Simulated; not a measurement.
System: Ta5N6.

Input file:

```
crystal:
  lattice:
    - [5.1851684208, 0.0, 0.0]
    - [-2.5925842104, 4.4904875753, 0.0]
    - [0.0, 0.0, 10.420525933]
  atoms:
    - { symbol: Ta, position: [0.3333333333, 0.6666666667, 0.0] }
    - { symbol: Ta, position: [0.6666666667, 0.3333333333, 0.5] }
    - { symbol: Ta, position: [0.6666666667, 0.3333333333, 0.0] }
    - { symbol: Ta, position: [0.3333333333, 0.6666666667, 0.5] }
    - { symbol: Ta, position: [0.3239557149, 0.0, 0.25] }
    - { symbol: Ta, position: [0.3239557149, 0.3239557149, 0.75] }
    - { symbol: Ta, position: [0.0, 0.3239557149, 0.25] }
    - { symbol: Ta, position: [0.6760442851, 0.0, 0.75] }
    - { symbol: Ta, position: [0.6760442851, 0.6760442851, 0.25] }
    - { symbol: Ta, position: [0.0, 0.6760442851, 0.75] }
    - { symbol: "N", position: [0.3413810648, 0.0, 0.6215085478] }
    - { symbol: "N", position: [0.3413810648, 0.3413810648, 0.1215085478] }
    - { symbol: "N", position: [0.0, 0.3413810648, 0.6215085478] }
    - { symbol: "N", position: [0.6586189352, 0.0, 0.1215085478] }
    - { symbol: "N", position: [0.6586189352, 0.6586189352, 0.6215085478] }
    - { symbol: "N", position: [0.0, 0.6586189352, 0.1215085478] }
    - { symbol: "N", position: [0.0, 0.6586189352, 0.3784914522] }
    - { symbol: "N", position: [0.6586189352, 0.6586189352, 0.8784914522] }
    - { symbol: "N", position: [0.6586189352, 0.0, 0.3784914522] }
    - { symbol: "N", position: [0.0, 0.3413810648, 0.8784914522] }
    - { symbol: "N", position: [0.3413810648, 0.3413810648, 0.3784914522] }
    - { symbol: "N", position: [0.3413810648, 0.0, 0.8784914522] }
basis:
  ecutwfc: 500
kpoints:
  mp_grid: { grid: [12, 12, 4] }
  band_path:
    path:
      - [[0.0, 0.0, 0.0], [0.5, 0.0, 0.0], [0.33333333, 0.33333333, 0.0], [0.0, 0.0, 0.0], [0.0, 0.0, 0.5], [0.5, 0.0, 0.5], [0.33333333, 0.33333333, 0.5], [0.0, 0.0, 0.5]]
      - [[0.5, 0.0, 0.5], [0.5, 0.0, 0.0]]
      - [[0.33333333, 0.33333333, 0.5], [0.33333333, 0.33333333, 0.0]]
    npoints: 10
hamiltonian:
  xc: r2scan
scf:
  occupations: { method: gaussian, width: 0.1 }
  n_extra_bands: 55
output:
  forces: true
  stress: true
  eigenvalues: true
  populations: true
  dos: { projected: true, de: 0.02, nscf_kmesh: { grid: [18, 18, 6] } }
  bader: false
  write_density: true
  write_potential: true
  elf: true
  volumetric_format: npy
```

Command:

```sh
dft run input.yaml --threads 4 --pin off --max-ram 10240MiB --backend cpu --events-out ev --progress --plain --runs-dir out
```

Below, planes, directions and counts refer to the conventional cell (a = 5.19 Å, b = 5.19 Å, c = 10.42 Å, α = 90.00°, β = 90.00°, γ = 120.00°).

Space group P6₃/mcm.

These are results of an electronic-structure code, DFT r2SCAN, scalar-relativistic, plane waves, PAW, not measurements.

Predict the valence pseudo-density and electron localisation function between the atoms.

Ta–N (2.13 Å): the density is about 0.66 e/Å³ at the midpoint; the ELF peaks at about 0.80 in the valence shell of N, 0.6 Å from its nucleus, and is about 0.20 at the midpoint (no localised pair shows between them).
Ta–N (2.19 Å): the density is about 0.58 e/Å³ at the midpoint; the ELF peaks at about 0.80 in the valence shell of N, 0.7 Å from its nucleus, and is about 0.20 at the midpoint; no localised pair shows between them.
Ta–Ta (3.14 Å): ρ at the midpoint is about 0.22 e/Å³; the ELF is about 0.15 at the midpoint (no localised pair shows between them).
The ELF has a maximum of about 0.70 in the space between the atoms, on no atom or two-centre bond.

Metal or insulator at this level of theory?

It has no gap at the Fermi level in this calculation; for some compounds with open d or f shells that is a failure of the functional, or of the magnetic order tried, and not a property.

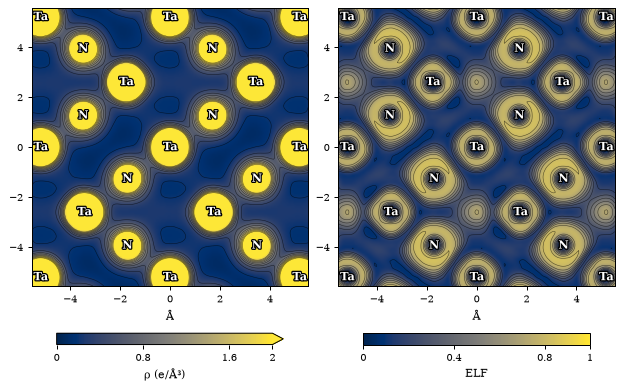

Computed valence pseudo-density and electron localisation function on the (010) plane of the conventional cell, in this order. 

In a PAW calculation such maps are meaningful between the atoms, not at the nuclei.

Cost: the r2SCAN single point behind this (22 atoms in its input) needed 2 min (wall time) on 4 threads of Intel Xeon 6975P-C (Granite Rapids), with a peak memory of 4.5 GiB. The host was shared with other jobs. The program was a development build.
